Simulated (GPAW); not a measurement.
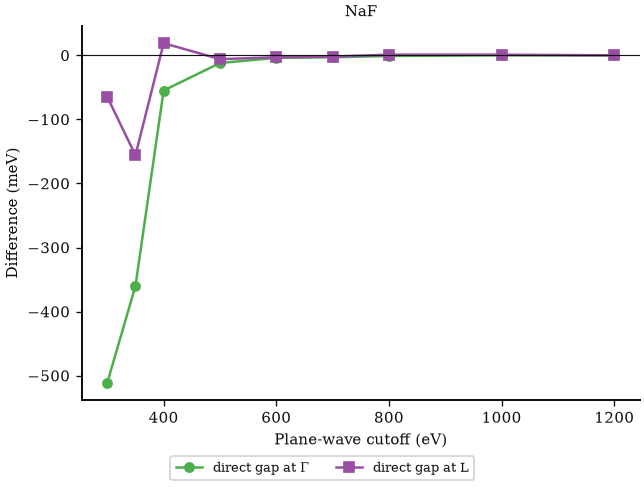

Gaps of rocksalt NaF, space group Fm-3m (No. 225), 2 atoms in the primitive cell (cubic a = 4.640 Å) as the plane-wave cutoff is raised, all else fixed. The plot shows differences from the last run. Method: r2SCAN, GPAW PAW data sets (gpaw-data 1.2.1), no spin polarisation, no spin-orbit coupling, 10×10×10 k mesh, Fermi-Dirac smearing of 0.05 eV (GPAW).

Q: How well are these gaps converged with the plane-wave cutoff?

A: The direct gap at Γ starts −511 meV from the last run and stays within 10 meV of it from 600 eV on. The direct gap at L starts −65 meV from the last run and stays within 10 meV of it from 500 eV on. The approach isn't monotonic for the direct gap at L.

| plane-wave cutoff | direct gap at Γ (eV) | direct gap at L (eV) |
| --- | --- | --- |
| 300 eV | 6.602 | 11.771 |
| 350 eV | 6.753 | 11.680 |
| 400 eV | 7.058 | 11.855 |
| 500 eV | 7.101 | 11.830 |
| 600 eV | 7.109 | 11.833 |
| 700 eV | 7.110 | 11.834 |
| 800 eV | 7.112 | 11.837 |
| 1000 eV | 7.113 | 11.837 |
| 1200 eV | 7.113 | 11.836 |

The PAW data sets were made with another functional. LDA, GGA and most meta-GGA functionals understate gaps.

Run times: 9 timed runs behind this took 14 to 94 s of wall time each (median 32 s), on one thread of Arm Neoverse V2. The hosts were shared, so the times are rough.
